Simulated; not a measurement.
BaSr$_{3}$Ti$_{4}$O$_{12}$

Input file:

```
crystal:
  lattice:
    - [3.790551552, 0.0, 0.0]
    - [0.0, 3.790551552, 0.0]
    - [0.0, 0.0, 15.1577923778]
  atoms:
    - { symbol: Ba, position: [0.0, 0.0, 0.0] }
    - { symbol: Sr, position: [0.0, 0.0, 0.2523563437] }
    - { symbol: Sr, position: [0.0, 0.0, 0.5] }
    - { symbol: Sr, position: [0.0, 0.0, 0.7476436563] }
    - { symbol: Ti, position: [0.5, 0.5, 0.1280724931] }
    - { symbol: Ti, position: [0.5, 0.5, 0.3759721957] }
    - { symbol: Ti, position: [0.5, 0.5, 0.6240278043] }
    - { symbol: Ti, position: [0.5, 0.5, 0.8719275069] }
    - { symbol: O, position: [0.0, 0.5, 0.1300522826] }
    - { symbol: O, position: [0.0, 0.5, 0.3760624522] }
    - { symbol: O, position: [0.0, 0.5, 0.6239375478] }
    - { symbol: O, position: [0.0, 0.5, 0.8699477174] }
    - { symbol: O, position: [0.5, 0.5, 0.0] }
    - { symbol: O, position: [0.5, 0.5, 0.2519111194] }
    - { symbol: O, position: [0.5, 0.5, 0.5] }
    - { symbol: O, position: [0.5, 0.5, 0.7480888806] }
    - { symbol: O, position: [0.5, 0.0, 0.1300522826] }
    - { symbol: O, position: [0.5, 0.0, 0.3760624522] }
    - { symbol: O, position: [0.5, 0.0, 0.6239375478] }
    - { symbol: O, position: [0.5, 0.0, 0.8699477174] }
basis:
  ecutwfc: 420
kpoints:
  mp_grid: { grid: [8, 8, 2] }
hamiltonian:
  xc: pbesol
scf:
  occupations: { method: gaussian, width: 0.02 }
output:
  forces: true
  stress: true
  eigenvalues: true
  write_density: true
  write_potential: true
  elf: true
  volumetric_format: npy
relax:
  adjacent_minimum: "off"
  f_tol: 0.01
  max_steps: 30
  cell: { stress_tol: 0.1, fix: [volume] }
```

Launched as:

```sh
dft run input.yaml --threads 4 --pin off --max-ram 10240MiB --backend cpu --events-out ev --progress --plain --runs-dir out
```

Below, planes, directions and counts refer to the conventional cell (a = 3.79 Å, b = 3.79 Å, c = 15.16 Å, α = 90.00°, β = 90.00°, γ = 90.00°).

Space group P4/mmm; a structure from a database of computed crystals, not necessarily the ambient phase; changed on purpose from its base cell (volume × 0.91, shape and atoms relaxed); computed pressure about 21 GPa in this cell; computed without spin polarisation.

Computed with an electronic-structure code, DFT PBEsol, scalar-relativistic, plane waves, PAW.

In a PAW calculation such maps are meaningful between the atoms, not at the nuclei.

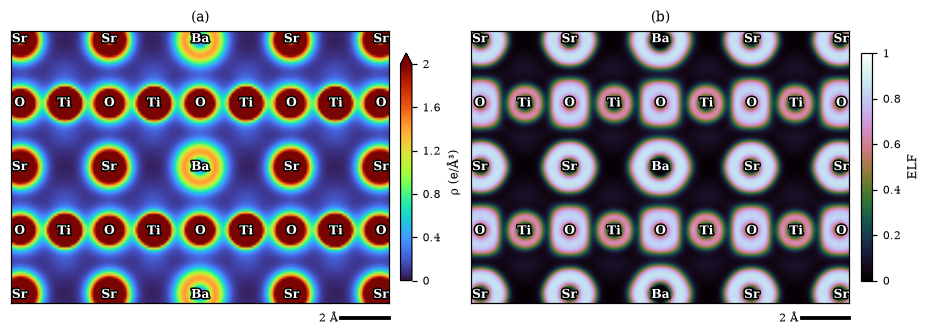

Figure 1. (a) valence electron density; (b) electron localisation function on the (110) plane of the conventional cell.

### What do the fields say about this system?

- The plane passes through Ba, Sr, Ti and O nuclei.
- Ti–O (1.88 Å): ρ at the midpoint is about 0.85 e/Å³; the ELF peaks at about 0.85 in the valence shell of O, 0.6 Å from its nucleus, and is about 0.25 at the midpoint (no shared electron pair shows on this line).
- Sr–O (2.68 Å): ρ at the midpoint is about 0.18 e/Å³; the ELF is about 0.05 at the midpoint: an ionic contact with no shared pair.
- Ba–O (2.68 Å): ρ is about 0.27 e/Å³ halfway, with its minimum of 0.24 e/Å³ about 1.5 Å from Ba; the ELF is about 0.15 at the midpoint; an ionic contact with no shared pair.
- Ti–O (1.94 Å): ρ at the midpoint is about 0.73 e/Å³; the ELF peaks at about 0.85 in the valence shell of O, 0.6 Å from its nucleus, and is about 0.20 at the midpoint (no localised pair shows between them).
- Between the atoms the lowest density in this plane is 0.04 e/Å³.
- The features right at Ba, Sr and Ti lie inside the PAW spheres, where the map follows smoothed inner orbitals and isn't to be read closely.

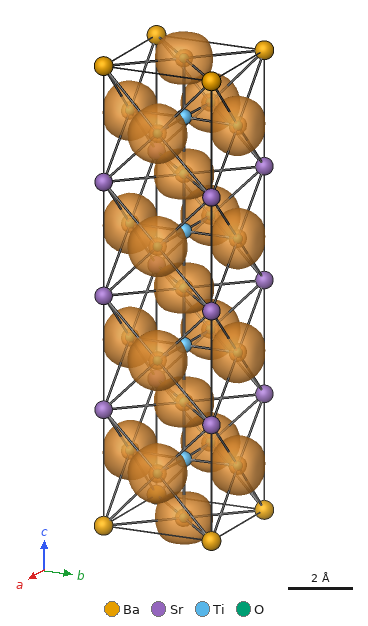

Figure 2. Isosurface of the ELF at 0.6 (orange), seen slightly off an axis. Only the valence region is drawn (cores and ρ < 0.01 e/Å³ removed). Sticks mark near contacts.

### Describe the localisation domains.

The ELF exceeds this value in twelve regions wrapped around O (the valence shell of each), counted in one cell of 20 atoms. Any copies at cell faces, edges or corners count once. Profiles from the grid: Sr–O (2.65 Å): the ELF is about 0.05 at the midpoint: an ionic contact with no shared pair.

### Does the calculation give a band gap?

It is gapped, with a Kohn–Sham gap of 2.0 eV at the computed k-points, an upper bound to the gap of this method.

Time and hardware: the PBEsol fixed-volume relaxation behind this (20 atoms in its input) took 2.1 min (wall time) on 4 threads of Intel Xeon at 2.5 GHz (Skylake/Cascade Lake), with a peak memory of 1.1 GiB. The host was shared with other jobs. The program was a development build.
